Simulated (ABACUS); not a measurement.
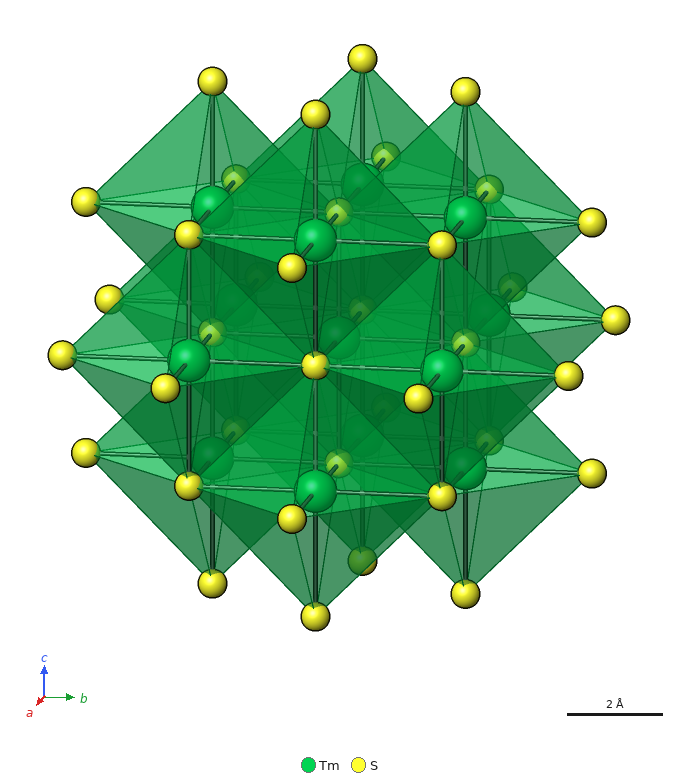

The structure as given in the input (polyhedral view of the cell 4 times as large as that of the calculation, set on its symmetry axes, seen slightly off an axis; polyhedra are completed across the faces of the cell).

TmS: single-point calculation at one volume of an equation of state (part 1 of 2)

- system: TmS (Fm-3m, 2 atoms in the cell)
- method: Kohn-Sham DFT of a periodic cell, PBE, PseudoDojo NC SR 0.4.1 PBE standard, lanthanides 3+ (f in core), spin-polarised (ABACUS 3.10.1)

The structure derives from a Materials Project entry. It belongs to a series of runs on one base structure; here: volume scaled by 1.02.

### What the program printed
```
ABACUS v3.10.1

               Atomic-orbital Based Ab-initio Computation at UStc

 ------------------------------------------------------------------------------------

 READING GENERAL INFORMATION
                           global_out_dir = OUT.TmS/
                           global_in_card = INPUT
                               pseudo_dir = ./
                              orbital_dir =
                                    DSIZE = 4
                                    GSIZE = 1

 READING UNITCELL INFORMATION
                                    ntype = 2
                  lattice constant (Bohr) = 1.88973
              lattice constant (Angstrom) = 1

 READING ATOM TYPE 1
                               atom label = Tm
                      L=0, number of zeta = 1
                      L=1, number of zeta = 1
                      L=2, number of zeta = 1
             number of atom for this type = 1
               magnetization of element 1 = 0

 READING ATOM TYPE 2
                               atom label = S
                      L=0, number of zeta = 1
                      L=1, number of zeta = 1
                      L=2, number of zeta = 1
             number of atom for this type = 1
               magnetization of element 2 = 0
          Autoset magnetism for this atom = 1
          Autoset magnetism for this atom = 1

                        TOTAL ATOM NUMBER = 2
DIRECT COORDINATES
    atom                   x                   y                   z     mag                  vx                  vy                  vz
taud_Tm1            0.5000000000        0.5000000000        0.5000000000  1.0000        0.0000000000        0.0000000000        0.0000000000
taud_S1            0.0000000000        0.0000000000        0.0000000000  1.0000        0.0000000000        0.0000000000        0.0000000000

                          Volume (Bohr^3) = 271.986
                             Volume (A^3) = 40.3041

 Lattice vectors: (Cartesian coordinate: in unit of a_0)
                   +0            +2.72128            +2.72128
             +2.72128                  +0            +2.72128
             +2.72128            +2.72128                  +0
 Reciprocal vectors: (Cartesian coordinate: in unit of 2 pi/a_0)
            -0.183737           +0.183737           +0.183737
            +0.183737           -0.183737           +0.183737
            +0.183737           +0.183737           -0.183737
 The esolver type has been set to : ksdft_pw

                PAO radial cut off (Bohr) = 10

 Read in pseudopotential file is Tm.upf
                     pseudopotential type = NC
          exchange-correlation functional = PBE
                 nonlocal core correction = 1
                        valence electrons = 11
                                     lmax = 3
                           number of zeta = 4
                     number of projectors = 7
                           L of projector = 0
                           L of projector = 0
                           L of projector = 1
                           L of projector = 1
                           L of projector = 2
                           L of projector = 2
                           L of projector = 3
                PAO radial cut off (Bohr) = 10

 Read in pseudopotential file is S.upf
                     pseudopotential type = NC
          exchange-correlation functional = PBE
                 nonlocal core correction = 1
                        valence electrons = 6
                                     lmax = 2
                           number of zeta = 2
                     number of projectors = 6
                           L of projector = 0
                           L of projector = 0
                           L of projector = 1
                           L of projector = 1
                           L of projector = 2
                           L of projector = 2
     initial pseudo atomic orbital number = 14
 The readin total magnetization is 2

 SETUP THE ELECTRONS NUMBER
            electron number of element Tm = 11
      total electron number of element Tm = 11
             electron number of element S = 6
       total electron number of element S = 6
            AUTOSET number of electrons:  = 17
                           occupied bands = 9
                                   NBANDS = 13
                                   NLOCAL = 18

 SETUP THE PLANE WAVE BASIS
 energy cutoff for charge/potential (unit:Ry) = 228
            fft grid for charge/potential = [ 36, 36, 36 ]
                        fft grid division = [ 1, 1, 1 ]
        big fft grid for charge/potential = [ 36, 36, 36 ]
                                     nbxx = 46656
                                     nrxx = 46656

 SETUP PLANE WAVES FOR CHARGE/POTENTIAL
                    number of plane waves = 15665
                         number of sticks = 835

 PARALLEL PW FOR CHARGE/POTENTIAL
     PROC   COLUMNS(POT)             PW
        1            835          15665
 --------------- sum -------------------
        1            835          15665
                            number of |g| = 205
                                  max |g| = 20.5256
                                  min |g| = 0

----------- Double Check Mixing Parameters Begin ------------
mixing_type: broyden
mixing_beta: 0.4
mixing_gg0: 1
mixing_gg0_min: 0.1
mixing_beta_mag: 1.6
mixing_gg0_mag: 0
mixing_ndim: 8
----------- Double Check Mixing Parameters End ------------

 LATTICE VECTORS: (CARTESIAN COORDINATE: IN UNIT OF A0)
                   +0            +2.72128            +2.72128
             +2.72128                  +0            +2.72128
             +2.72128            +2.72128                  +0
                       right hand lattice = 1
                                   NORM_A = 3.84847
                                   NORM_B = 3.84847
                                   NORM_C = 3.84847
                           ALPHA (DEGREE) = 60
                           BETA  (DEGREE) = 60
                           GAMMA (DEGREE) = 60

 The lattice vectors have been changed (STRU_SIMPLE.cif)

(for optimal symmetric configuration:)
                             BRAVAIS TYPE = 3
                     BRAVAIS LATTICE NAME = 03. Cubic F (face-centered)
                                    ibrav = 3
                                    IBRAV = 3
                                  BRAVAIS = FACE CENTERED CUBIC
                       LATTICE CONSTANT A = 5.44256
Original cell was already a primitive cell.
                        ROTATION MATRICES = 48
              PURE POINT GROUP OPERATIONS = 48
                   SPACE GROUP OPERATIONS = 48
                              POINT GROUP = O_h
               POINT GROUP IN SPACE GROUP = O_h

 SETUP K-POINTS
                                    nspin = 2
                   Input type of k points = Monkhorst-Pack(Gamma)
                                   nkstot = 729
                       right hand lattice = 1
(for reciprocal lattice: )
                             BRAVAIS TYPE = 2
                     BRAVAIS LATTICE NAME = 02. Cubic I (body-centered)
                                    ibrav = 2
                       right hand lattice = 1
(for k-lattice: )
                             BRAVAIS TYPE = 2
                     BRAVAIS LATTICE NAME = 02. Cubic I (body-centered)
                                    ibrav = 2
                       right hand lattice = 1
                        ROTATION MATRICES = 48
                               nkstot_ibz = 35
K-POINTS REDUCTION ACCORDING TO SYMMETRY
     IBZ    DIRECT_X    DIRECT_Y    DIRECT_Z  WEIGHT  ibz2bz
       1  0.00000000  0.00000000  0.00000000  0.0014       0
       2  0.11111111  0.11111111  0.11111111  0.0110       1
       3  0.22222222  0.22222222  0.22222222  0.0110       2
       4  0.33333333  0.33333333  0.33333333  0.0110       3
       5  0.44444444  0.44444444  0.44444444  0.0110       4
       6  0.11111111  0.11111111  0.00000000  0.0082      10
       7  0.22222222  0.22222222  0.11111111  0.0329      11
       8  0.33333333  0.33333333  0.22222222  0.0329      12
       9  0.44444444  0.44444444  0.33333333  0.0329      13
      10 -0.44444444  0.44444444  0.44444444  0.0329      14
      11  0.44444444  0.33333333  0.33333333  0.0329      15
      12  0.22222222  0.22222222  0.33333333  0.0329      16
      13  0.22222222  0.11111111  0.11111111  0.0165      17
      14  0.22222222  0.22222222  0.00000000  0.0082      20
      15  0.33333333  0.11111111  0.33333333  0.0329      21
      16  0.44444444  0.44444444  0.22222222  0.0329      22
      17 -0.33333333  0.44444444  0.44444444  0.0329      23
      18 -0.44444444  0.33333333  0.33333333  0.0329      24
      19  0.44444444  0.22222222  0.22222222  0.0165      25
      20  0.33333333  0.33333333  0.00000000  0.0082      30
      21  0.44444444  0.44444444  0.11111111  0.0329      31
      22 -0.22222222  0.44444444  0.44444444  0.0329      32
      23 -0.33333333  0.33333333  0.33333333  0.0165      33
      24  0.44444444  0.44444444  0.00000000  0.0082      40
      25 -0.11111111  0.44444444  0.44444444  0.0165      41
      26  0.33333333  0.11111111  0.22222222  0.0329     102
      27  0.44444444  0.33333333  0.22222222  0.0658     103
      28 -0.44444444  0.44444444  0.33333333  0.0658     104
      29  0.44444444  0.33333333  0.11111111  0.0329     112
      30 -0.44444444  0.44444444  0.22222222  0.0658     113
[... 5 further k points ...]

                               nkstot now = 35
[... K-POINTS DIRECT COORDINATES: 35 rows ...]

           k-point number in this process = 9
       minimum distributed K point number = 8
[... stars of the k points ...]
                             nks(nspin=2) = 18
                          nkstot(nspin=2) = 70

[... K-POINTS CARTESIAN COORDINATES: 18 rows ...]

[... K-POINTS DIRECT COORDINATES: 18 rows ...]

 SETUP PLANE WAVES FOR WAVE FUNCTIONS
     energy cutoff for wavefunc (unit:Ry) = 57
              fft grid for wave functions = [ 36, 36, 36 ]
                    number of plane waves = 2421
                         number of sticks = 241

 PARALLEL PW FOR WAVE FUNCTIONS
     PROC   COLUMNS(POT)             PW
        1            241           2421
 --------------- sum -------------------
        1            241           2421

 SETUP NONLOCAL PSEUDOPOTENTIALS IN PLANE WAVE BASIS
 Tm non-local projectors:
 projector 1 L=0
 projector 2 L=0
 projector 3 L=1
 projector 4 L=1
 projector 5 L=2
 projector 6 L=2
 projector 7 L=3
 S non-local projectors:
 projector 1 L=0
 projector 2 L=0
 projector 3 L=1
 projector 4 L=1
 projector 5 L=2
 projector 6 L=2
      TOTAL NUMBER OF NONLOCAL PROJECTORS = 43

 Init Non-Local PseudoPotential table :
 Init Non-Local-Pseudopotential done.

                                     npwx = 1994

 Make real space PAO into reciprocal space.
       max mesh points in Pseudopotential = 1001
     dq(describe PAO in reciprocal space) = 0.01
                                    max q = 910

 number of pseudo atomic orbitals for Tm is 4
WARNING: norm of atomic wavefunction # 3 of atomic type Tm is 0.999076, renormalized
WARNING: norm of atomic wavefunction # 4 of atomic type Tm is 0.999486, renormalized

 number of pseudo atomic orbitals for S is 2
WARNING: norm of atomic wavefunction # 2 of atomic type S is 0.999996, renormalized

 -------------------------------------------
 SELF-CONSISTENT
 -------------------------------------------
                                 init_chg = atomic

 PW ALGORITHM --------------- ION=   1  ELEC=   1--------------------------------
 Notice: Threshold on eigenvalues was too large.
 hsover_error=0.17 > DRHO=0.0589197
 Origin diag ethr = 0.01
 New diag ethr = 0.000346586
          total magnetism (Bohr mag/cell) = 0.184269
       absolute magnetism (Bohr mag/cell) = 0.186944
                        nelec for spin up = 8.59213
                      nelec for spin down = 8.40787

 Density error is 0.0599737340957
                          Error Threshold = 0.000346586440719
----------------------------------------------------------
     Energy           Rydberg                 eV
----------------------------------------------------------
 E_KohnSham     -114.0610458422      -1551.8801432933
 E_Harris       -114.2441367880      -1554.3712234081
 E_Fermi        0.9406615324         12.7983567295
----------------------------------------------------------

 PW ALGORITHM --------------- ION=   1  ELEC=   2--------------------------------
          total magnetism (Bohr mag/cell) = -0.0961271767666
       absolute magnetism (Bohr mag/cell) = 0.0962925971454
                        nelec for spin up = 8.45193641162
                      nelec for spin down = 8.54806358838

 Density error is 0.00850063311375
                          Error Threshold = 0.000352786671151
----------------------------------------------------------
     Energy           Rydberg                 eV
----------------------------------------------------------
 E_KohnSham     -114.0731661229      -1552.0450481715
 E_Harris       -114.1272652441      -1552.7811044778
 E_Fermi        0.9407457653         12.7995027771
----------------------------------------------------------

 PW ALGORITHM --------------- ION=   1  ELEC=   3--------------------------------
          total magnetism (Bohr mag/cell) = 0.0295164097343
       absolute magnetism (Bohr mag/cell) = 0.0297344587606
                        nelec for spin up = 8.51475820487
                      nelec for spin down = 8.48524179513

 Density error is 0.00196305425476
                          Error Threshold = 5.00037241985e-05
```

The PBE equation of state behind this (2 atoms in its input) took 4.8 s of wall time on 4 MPI ranks of AMD EPYC 9R45 (Zen 5). The command was `OMP_NUM_THREADS=1 mpirun -np 4 abacus > log`. The host was shared, so the time is rough.
